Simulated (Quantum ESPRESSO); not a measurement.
## P: band-structure run (part 2 of 2)

P (Cmce, 4 atoms in the cell); Kohn-Sham DFT of a periodic cell, HCTH, PseudoDojo 0.4.1 SR PBE standard, no spin polarisation (Quantum ESPRESSO 7.5); cutoff 598.65 eV, 8×8×6 k-mesh, fermi-dirac of 0.05 eV. The structure derives from a Materials Project entry.

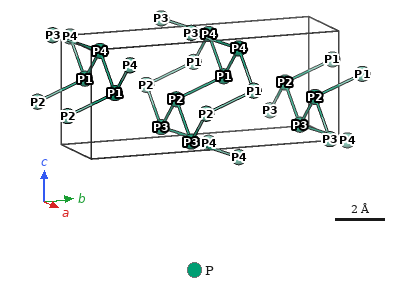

The input geometry (ball-and-stick view of the cell 2 times as large as that of the calculation, set on its symmetry axes, seen slightly off an axis; neighbours outside the cell are drawn fainter; atoms are numbered from 1 in the order of the input). An atom can appear more than once, as a periodic image.

**Output, continued**
```
    -5.9275  -5.8855  -3.7206  -3.6472   0.8623   1.0830   1.9547   2.2078
     4.6801   5.0366   8.2666   8.7132   9.2144   9.6598  11.0959  11.4833

          k = 0.8660 0.1306-0.6281 (  2722 PWs)   bands (ev):

    -5.8018  -5.8018  -3.7958  -3.7958   1.0882   1.0882   1.6152   1.6152
     4.9228   4.9228   8.6407   8.6407  10.2087  10.2087  11.6395  11.6395

          k =-0.6495-0.3264 0.0000 (  2709 PWs)   bands (ev):

    -7.3250  -4.8366  -4.8087  -1.7716   0.7527   1.3392   2.8386   3.2635
     4.3104   4.8569   7.3508   8.2807   8.2964   9.2504   9.7143  11.0317

          k =-0.6495-0.3264 0.2094 (  2716 PWs)   bands (ev):

    -7.2048  -5.2807  -4.3434  -1.9479   0.4391   1.3005   2.7394   3.1489
     4.3322   5.0341   7.7019   8.1957   8.9015   9.0826  10.6228  10.8755

          k =-0.6495-0.3264 0.4188 (  2721 PWs)   bands (ev):

    -6.8629  -5.7972  -3.7715  -2.4408   0.1942   0.9515   2.3382   3.0930
     4.5262   5.1865   7.9895   8.9659   9.3942   9.7529  10.7715  12.1660

          k =-0.6495-0.3264-0.6281 (  2714 PWs)   bands (ev):

    -6.3592  -6.3592  -3.1063  -3.1063   0.4114   0.4114   2.6141   2.6141
     4.9140   4.9140   8.7716   8.7716   9.7784   9.7784  12.0121  12.0121

          k =-0.4330-0.2611 0.0000 (  2714 PWs)   bands (ev):

    -8.2418  -5.7112  -3.6770  -0.0445   0.8229   0.8536   2.3436   3.0177
     4.5266   5.7001   7.3380   8.3711   9.6500   9.7996  10.9621  11.6361

          k =-0.4330-0.2611 0.2094 (  2723 PWs)   bands (ev):

    -8.1095  -5.9345  -3.5075  -0.5243   0.5259   1.1302   2.6168   3.1410
     4.5470   5.3442   7.7862   8.7418   9.0171  10.2175  11.2705  11.9308

          k =-0.4330-0.2611 0.4188 (  2732 PWs)   bands (ev):

    -7.7282  -6.4901  -3.0299  -1.4029   0.4097   1.0934   2.7353   3.7921
     4.5058   4.8030   8.5238   8.8731   9.5088  10.5659  11.2665  12.3412

          k =-0.4330-0.2611-0.6281 (  2732 PWs)   bands (ev):

    -7.1511  -7.1511  -2.2988  -2.2988   0.6808   0.6808   3.3258   3.3258
     4.6701   4.6701   9.0878   9.0878   9.9613   9.9613  11.9048  11.9048

          k =-0.2165-0.1958 0.0000 (  2720 PWs)   bands (ev):

    -8.8163  -6.2352  -3.1455   0.3652   1.2957   1.8085   2.0258   3.4055
     4.3269   5.9243   7.6485   8.7566   9.2226  10.0138  11.2396  11.7276

          k =-0.2165-0.1958 0.2094 (  2725 PWs)   bands (ev):

    -8.6793  -6.4427  -3.1057  -0.1849   1.4427   1.6986   2.8073   3.1908
     4.8338   5.1857   8.2408   8.8945   9.2863   9.8997  10.5653  11.7915

          k =-0.2165-0.1958 0.4188 (  2727 PWs)   bands (ev):

    -8.2834  -6.9974  -2.8187  -1.2190   1.7274   2.1668   2.7416   3.9334
     4.1968   5.3351   8.9803   9.2010   9.4528   9.7935  10.0587  11.3524

          k =-0.2165-0.1958-0.6281 (  2736 PWs)   bands (ev):

    -7.6826  -7.6826  -2.1655  -2.1655   2.1807   2.1807   3.0132   3.0132
     5.1098   5.1098   8.9501   8.9501  10.0010  10.0010  10.6496  10.6496

          k = 0.0000-0.1306 0.0000 (  2738 PWs)   bands (ev):

    -9.0216  -6.3817  -3.0560   0.1424   1.6851   1.9498   2.6589   4.1412
     4.1666   5.7465   7.4876   7.8832   8.7292   9.5295  12.1294  13.0334

          k = 0.0000-0.1306 0.2094 (  2728 PWs)   bands (ev):

    -8.8829  -6.5971  -3.0410  -0.2375   1.5279   2.5301   2.7614   4.0845
     4.8322   4.9124   7.9547   8.4185   8.5025   9.4146  11.4666  12.1744

          k = 0.0000-0.1306 0.4188 (  2736 PWs)   bands (ev):

    -8.4814  -7.1692  -2.7850  -1.2041   1.8869   3.0470   3.6481   3.7968
     3.8304   5.6625   8.0861   8.2448   9.3599   9.7471  10.4536  11.6430

          k = 0.0000-0.1306-0.6281 (  2736 PWs)   bands (ev):

    -7.8701  -7.8701  -2.1439  -2.1439   2.6494   2.6494   3.4440   3.4440
     5.0839   5.0839   8.2589   8.2589   9.6960   9.6960  10.9882  10.9882

          k = 0.8660 0.0000 0.0000 (  2711 PWs)   bands (ev):

    -6.2105  -6.1101  -3.5761  -3.3041   1.1383   1.2287   3.3874   3.4226
     3.9290   4.4776   7.4082   7.6366   8.4116   8.5209   9.9954  10.1167

          k = 0.8660 0.0000 0.2094 (  2701 PWs)   bands (ev):

    -6.1287  -6.0375  -3.6183  -3.3992   0.9702   1.1437   2.7889   2.9151
     4.3439   4.9196   7.3334   7.8189   9.0808   9.2960  10.0615  10.2530

          k = 0.8660 0.0000 0.4188 (  2719 PWs)   bands (ev):

    -5.9359  -5.8765  -3.7360  -3.6322   0.8225   1.1347   1.9073   2.2605
     4.5984   5.0922   8.1977   8.8117   9.1522   9.7807  11.1022  11.5944

          k = 0.8660 0.0000-0.6281 (  2722 PWs)   bands (ev):

    -5.8018  -5.8018  -3.7956  -3.7956   1.0521   1.0521   1.6675   1.6675
     4.8748   4.8748   8.7606   8.7606  10.2076  10.2076  11.4452  11.4452

          k = 1.0825 0.0653 0.0000 (  2703 PWs)   bands (ev):

    -7.2922  -4.8858  -4.8548  -1.7041   0.7481   1.4426   2.7187   3.1636
     4.4830   4.8121   7.5800   8.0238   8.3611   9.2240   9.7977  11.2282

          k = 1.0825 0.0653 0.2094 (  2714 PWs)   bands (ev):

    -7.1738  -5.3110  -4.3969  -1.9016   0.4064   1.3376   2.7001   3.0914
     4.6450   4.9684   7.5756   8.3410   8.9569   8.9764  10.6703  10.9661

          k = 1.0825 0.0653 0.4188 (  2717 PWs)   bands (ev):

    -6.8377  -5.8038  -3.8192  -2.4371   0.1188   0.8749   2.4244   3.1545
     4.8960   5.2434   7.6951   9.1489   9.4233   9.6664  10.6103  11.6293

          k = 1.0825 0.0653-0.6281 (  2734 PWs)   bands (ev):

    -6.3460  -6.3460  -3.1361  -3.1361   0.3123   0.3123   2.7340   2.7340
     5.1644   5.1644   8.5444   8.5444   9.8064   9.8064  11.5503  11.5503

          k =-0.4330-0.3917 0.0000 (  2711 PWs)   bands (ev):

    -8.1975  -5.8143  -3.6793   0.0078   0.8063   1.0600   2.1080   2.8741
     4.9011   5.8112   7.3312   8.0734   9.8070   9.9757  11.1442  11.7277

          k =-0.4330-0.3917 0.2094 (  2725 PWs)   bands (ev):

    -8.0672  -6.0030  -3.5424  -0.5298   0.4649   1.2528   2.6460   2.9982
     4.8708   5.5534   7.7492   8.4290   9.2105  10.3287  11.0948  11.8291

          k =-0.4330-0.3917 0.4188 (  2723 PWs)   bands (ev):

    -7.6928  -6.5043  -3.1142  -1.4829   0.3252   1.0601   3.0302   3.7983
     4.8334   5.1158   8.3681   8.8780   9.3133  10.1887  11.1591  11.8375

          k =-0.4330-0.3917-0.6281 (  2720 PWs)   bands (ev):

    -7.1319  -7.1319  -2.4027  -2.4027   0.6011   0.6011   3.6100   3.6100
     4.9729   4.9729   8.8313   8.8313   9.7242   9.7242  11.6853  11.6853

          k =-0.2165-0.3264 0.0000 (  2712 PWs)   bands (ev):

    -8.7685  -6.3478  -3.1231   0.5800   1.1876   1.7762   1.7906   3.3804
     4.7271   6.2781   7.5369   8.6844   9.1504  10.0489  11.3365  11.9620

          k =-0.2165-0.3264 0.2094 (  2722 PWs)   bands (ev):

    -8.6335  -6.5204  -3.1375  -0.2403   1.4248   1.8401   2.6860   3.2223
     5.0824   5.6191   8.0195   8.8150   9.2498   9.9287  10.6990  11.4397

          k =-0.2165-0.3264 0.4188 (  2730 PWs)   bands (ev):

    -8.2450  -7.0145  -2.9386  -1.3788   1.6794   2.4754   2.8601   3.9476
     4.6118   5.4603   8.7764   9.2464   9.3828   9.5855  10.1089  10.6569

          k =-0.2165-0.3264-0.6281 (  2736 PWs)   bands (ev):

    -7.6617  -7.6617  -2.3320  -2.3320   2.1455   2.1455   3.5255   3.5255
     5.1228   5.1228   9.0267   9.0267   9.6789   9.6789  10.2850  10.2850

          k = 0.0000-0.2611 0.0000 (  2712 PWs)   bands (ev):

    -8.9784  -6.4857  -3.0285   0.3207   1.4924   1.7686   2.6256   4.2201
     4.4339   6.1497   7.5265   7.7975   8.8047   9.4912  12.0088  12.2310

          k = 0.0000-0.2611 0.2094 (  2731 PWs)   bands (ev):

    -8.8415  -6.6685  -3.0738  -0.2669   1.5794   2.4857   2.7303   4.1268
     4.9844   5.3559   7.9090   8.2704   8.5527   9.4034  11.5707  11.6692

          k = 0.0000-0.2611 0.4188 (  2735 PWs)   bands (ev):

    -8.4465  -7.1845  -2.9100  -1.3661   2.2542   3.0234   3.6616   3.8468
     4.2064   5.6832   8.1070   8.1886   9.3524   9.3989  10.5538  11.0061

          k = 0.0000-0.2611-0.6281 (  2740 PWs)   bands (ev):

    -7.8509  -7.8509  -2.3159  -2.3159   3.1223   3.1223   3.4358   3.4358
     5.0252   5.0252   8.2682   8.2682   9.7751   9.7751  10.3168  10.3168

          k = 1.2991-0.0000 0.0000 (  2716 PWs)   bands (ev):

    -8.1782  -5.8574  -3.6802   0.0333   0.7938   1.1766   1.9768   2.8216
     5.0901   5.8518   7.5869   7.6132   9.8375  10.0490  11.2316  11.9365

          k = 1.2991-0.0000 0.2094 (  2729 PWs)   bands (ev):

    -8.0488  -6.0325  -3.5556  -0.5296   0.4359   1.2975   2.7610   2.8413
     5.0548   5.6092   7.8708   8.1089   9.2986  10.3527  11.2596  11.5594

          k = 1.2991-0.0000 0.4188 (  2717 PWs)   bands (ev):

    -7.6776  -6.5109  -3.1475  -1.5156   0.2924   1.0469   3.1730   3.7701
     5.0633   5.1892   8.2127   8.9820   9.2085  10.0519  11.1278  11.5364

          k = 1.2991-0.0000-0.6281 (  2706 PWs)   bands (ev):

    -7.1238  -7.1238  -2.4446  -2.4446   0.5721   0.5721   3.7162   3.7162
     5.1347   5.1347   8.6329   8.6329   9.7098   9.7098  11.5610  11.5610

          k =-0.2165-0.4570 0.0000 (  2704 PWs)   bands (ev):

    -8.7325  -6.4282  -3.1069   0.8044   1.1177   1.5386   1.7437   3.3810
     5.1702   6.5229   7.2391   8.5852   9.1075  10.0693  11.4174  12.1931

          k =-0.2165-0.4570 0.2094 (  2720 PWs)   bands (ev):

    -8.5991  -6.5776  -3.1551  -0.2923   1.3990   2.0431   2.5189   3.2328
     5.4101   5.9044   7.7584   8.6776   9.2276   9.9433  10.8056  11.2281

          k =-0.2165-0.4570 0.4188 (  2730 PWs)   bands (ev):

    -8.2163  -7.0284  -3.0146  -1.4880   1.6497   2.5824   3.1566   3.7946
     4.9890   5.6104   8.4998   9.2298   9.3342   9.5198  10.1403  10.1861

          k =-0.2165-0.4570-0.6281 (  2734 PWs)   bands (ev):

    -7.6466  -7.6466  -2.4414  -2.4414   2.1267   2.1267   3.9341   3.9341
     5.1119   5.1119   9.0550   9.0550   9.2675   9.2675  10.2393  10.2393

          k = 0.0000-0.3917 0.0000 (  2706 PWs)   bands (ev):

    -8.9324  -6.5906  -3.0001   0.5643   1.3188   1.4958   2.5943   4.2718
     4.9119   6.5708   7.2706   7.7253   8.8615   9.4550  11.7860  12.3331

          k = 0.0000-0.3917 0.2094 (  2715 PWs)   bands (ev):

    -8.7974  -6.7429  -3.0981  -0.3313   1.7508   2.3342   2.7010   4.1673
     5.3119   5.8060   7.7970   7.9754   8.5771   9.3950  11.1718  11.6756

          k = 0.0000-0.3917 0.4188 (  2734 PWs)   bands (ev):

    -8.4096  -7.2023  -3.0193  -1.5226   2.7290   3.0009   3.4989   3.8619
     4.7427   5.7488   8.0518   8.1581   8.9139   9.4418  10.3073  10.6564

          k = 0.0000-0.3917-0.6281 (  2738 PWs)   bands (ev):

    -7.8313  -7.8313  -2.4724  -2.4724   3.4276   3.4276   3.6794   3.6794
     4.9072   4.9072   8.2631   8.2631   9.6946   9.6946   9.8576   9.8576

          k =-1.7321 0.0000 0.0000 (  2708 PWs)   bands (ev):

    -8.9123  -6.6344  -2.9881   0.7227   1.2511   1.3205   2.5818   4.2928
     5.2198   6.7558   7.0074   7.6982   8.8796   9.4404  12.3756  12.4218

          k =-1.7321 0.0000 0.2094 (  2718 PWs)   bands (ev):

    -8.7782  -6.7748  -3.1059  -0.3655   1.9119   2.1818   2.6893   4.1837
     5.5524   5.9739   7.6135   7.8988   8.5771   9.3922  10.9800  11.7194

          k =-1.7321 0.0000 0.4188 (  2728 PWs)   bands (ev):

    -8.3937  -7.2105  -3.0606  -1.5858   2.9919   3.1086   3.2472   3.8678
     4.9986   5.7944   7.9559   8.1890   8.7186   9.4607  10.0076  10.6997

          k =-1.7321 0.0000-0.6281 (  2732 PWs)   bands (ev):

    -7.8231  -7.8231  -2.5335  -2.5335   3.4242   3.4242   3.9790   3.9790
     4.8016   4.8016   8.2503   8.2503   9.4451   9.4451   9.8930   9.8930

     the Fermi energy is     6.8819 ev

!    total energy              =     -55.58762635 Ry
     estimated scf accuracy    <          6.1E-10 Ry
     smearing contrib. (-TS)   =      -0.00001229 Ry
     internal energy E=F+TS    =     -55.58761406 Ry

     The total energy is F=E-TS. E is the sum of the following terms:
     one-electron contribution =       3.05003427 Ry
     hartree contribution      =       7.50257130 Ry
     xc contribution           =     -16.66182185 Ry
     ewald contribution        =     -49.47839779 Ry

     convergence has been achieved in   8 iterations

     Forces acting on atoms (cartesian axes, Ry/au):

     atom    1 type  1   force =    -0.00000000   -0.00054907   -0.00042285
     atom    2 type  1   force =     0.00000000    0.00054907    0.00042285
     atom    3 type  1   force =     0.00000000    0.00054907   -0.00042285
     atom    4 type  1   force =    -0.00000000   -0.00054907    0.00042285

     Total force =     0.001386     Total SCF correction =     0.000025

     Computing stress (Cartesian axis) and pressure

          total   stress  (Ry/bohr**3)                   (kbar)     P=       29.99
   0.00018518  -0.00000000   0.00000000           27.24       -0.00        0.00
   0.00000000   0.00020417   0.00000000            0.00       30.03        0.00
   0.00000000   0.00000000   0.00022218            0.00        0.00       32.68

=------------------------------------------------------------------------------=
   JOB DONE.
=------------------------------------------------------------------------------=
```

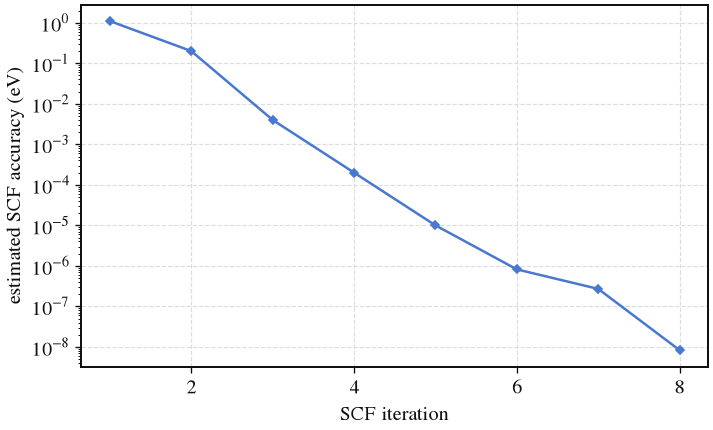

Convergence of the self-consistent field: estimated SCF accuracy against the iteration. The field takes 8 iterations in all.

This output came from the following input.

**Input file**
```
&CONTROL
  calculation = 'scf'
  prefix = 'pwscf'
  outdir = './tmp'
  pseudo_dir = './pseudo'
  tprnfor = .true.
  tstress = .true.
  disk_io = 'low'
/
&SYSTEM
  ibrav = 0
  nat = 4
  ntyp = 1
  ecutwfc = 44
  nbnd = 16
  input_dft = 'XC-000I-000I-162L-000I-000I-000I'
  occupations = 'smearing'
  smearing = 'fd'
  degauss = 0.00367493
/
&ELECTRONS
  conv_thr = 8d-10
  electron_maxstep = 120
  mixing_beta = 0.5
/
ATOMIC_SPECIES
P     30.9738 P.upf
CELL_PARAMETERS angstrom
   1.6477431241   -5.4650377251    0.0000000000
   1.6477431241    5.4650377251    0.0000000000
   0.0000000000    0.0000000000    4.5436355900
ATOMIC_POSITIONS crystal
P      0.9041431300    0.0958568700    0.5888151700
P      0.0958568700    0.9041431300    0.4111848300
P      0.5958568700    0.4041431300    0.0888151700
P      0.4041431300    0.5958568700    0.9111848300
K_POINTS automatic
8 8 6 0 0 0
```

**File bands.in**
```
&CONTROL
  calculation = 'bands'
  prefix = 'pwscf'
  outdir = './tmp'
  pseudo_dir = './pseudo'
  disk_io = 'low'
  verbosity = 'high'
/
&SYSTEM
  ibrav = 0
  nat = 4
  ntyp = 1
  ecutwfc = 44
  nbnd = 16
  input_dft = 'XC-000I-000I-162L-000I-000I-000I'
  occupations = 'smearing'
  smearing = 'fd'
  degauss = 0.00367493
/
&ELECTRONS
  conv_thr = 1d-08
  electron_maxstep = 120
  mixing_beta = 0.5
  diago_full_acc = .true.
/
ATOMIC_SPECIES
P     30.9738 P.upf
CELL_PARAMETERS angstrom
   1.6477431241   -5.4650377251    0.0000000000
   1.6477431241    5.4650377251    0.0000000000
   0.0000000000    0.0000000000    4.5436355900
ATOMIC_POSITIONS crystal
P      0.9041431300    0.0958568700    0.5888151700
P      0.0958568700    0.9041431300    0.4111848300
P      0.5958568700    0.4041431300    0.0888151700
P      0.4041431300    0.5958568700    0.9111848300
K_POINTS crystal
60
 0.0000000000  0.0000000000  0.0000000000 1
 0.0454544179  0.0454544179  0.0000000000 1
 0.0909088358  0.0909088358  0.0000000000 1
 0.1363632536  0.1363632536  0.0000000000 1
 0.1818176715  0.1818176715  0.0000000000 1
 0.2272720894  0.2272720894  0.0000000000 1
 0.2727265073  0.2727265073  0.0000000000 1
 0.0000000000  0.5000000000  0.0000000000 1
 0.0000000000  0.5000000000  0.1250000000 1
 0.0000000000  0.5000000000  0.2500000000 1
 0.0000000000  0.5000000000  0.3750000000 1
 0.0000000000  0.5000000000  0.5000000000 1
 0.2727265073  0.2727265073  0.5000000000 1
 0.2337655777  0.2337655777  0.5000000000 1
 0.1948046481  0.1948046481  0.5000000000 1
 0.1558437184  0.1558437184  0.5000000000 1
 0.1168827888  0.1168827888  0.5000000000 1
 0.0779218592  0.0779218592  0.5000000000 1
 0.0389609296  0.0389609296  0.5000000000 1
 0.0000000000  0.0000000000  0.5000000000 1
 0.0000000000  0.0000000000  0.4000000000 1
 0.0000000000  0.0000000000  0.3000000000 1
 0.0000000000  0.0000000000  0.2000000000 1
 0.0000000000  0.0000000000  0.1000000000 1
 0.0000000000  0.0000000000  0.0000000000 1
-0.1250000000  0.1250000000  0.0000000000 1
-0.2500000000  0.2500000000  0.0000000000 1
-0.3750000000  0.3750000000  0.0000000000 1
-0.5000000000  0.5000000000  0.0000000000 1
-0.4675323582  0.5324676418  0.0000000000 1
-0.4350647164  0.5649352836  0.0000000000 1
-0.4025970745  0.5974029255  0.0000000000 1
-0.3701294327  0.6298705673  0.0000000000 1
-0.3376617909  0.6623382091  0.0000000000 1
-0.3051941491  0.6948058509  0.0000000000 1
-0.2727265073  0.7272734927  0.0000000000 1
-0.2727265073  0.7272734927  0.1000000000 1
-0.2727265073  0.7272734927  0.2000000000 1
-0.2727265073  0.7272734927  0.3000000000 1
-0.2727265073  0.7272734927  0.4000000000 1
-0.2727265073  0.7272734927  0.5000000000 1
-0.3051941491  0.6948058509  0.5000000000 1
-0.3376617909  0.6623382091  0.5000000000 1
-0.3701294327  0.6298705673  0.5000000000 1
-0.4025970745  0.5974029255  0.5000000000 1
-0.4350647164  0.5649352836  0.5000000000 1
-0.4675323582  0.5324676418  0.5000000000 1
-0.5000000000  0.5000000000  0.5000000000 1
-0.5000000000  0.5000000000  0.4166666667 1
-0.5000000000  0.5000000000  0.3333333333 1
-0.5000000000  0.5000000000  0.2500000000 1
-0.5000000000  0.5000000000  0.1666666667 1
-0.5000000000  0.5000000000  0.0833333333 1
-0.5000000000  0.5000000000  0.0000000000 1
 0.0000000000  0.0000000000  0.5000000000 1
-0.1000000000  0.1000000000  0.5000000000 1
-0.2000000000  0.2000000000  0.5000000000 1
-0.3000000000  0.3000000000  0.5000000000 1
-0.4000000000  0.4000000000  0.5000000000 1
-0.5000000000  0.5000000000  0.5000000000 1
```

Command:
```bash
OMP_NUM_THREADS=1 pw.x -in pw.in > pw.out
OMP_NUM_THREADS=1 pw.x -in bands.in > bands.out
```

**Results in brief**

| quantity | value |
| --- | --- |
| outcome | converged |
| space group (tolerance 0.01 Å) | Cmce (64) |
| electrons treated | 20 |
| free energy | −756.3082 eV |
| Fermi energy | 6.882 eV |
| gap on the k-point mesh | 0.25 eV |
| gap on the band path | 0.25 eV |
| pressure | 3.00 GPa |
| largest force (length of the vector) | 0.018 eV/Å |
| hardware | 1 thread of AMD EPYC (Zen 3), 24 GiB of memory available, shared host |
| wall time | 90 s |
| peak memory | 0.11 GiB |

**Notes**

Further notes kept with the run: potentials made for another functional. Points of doubt noted for this run: potentials made for another functional.
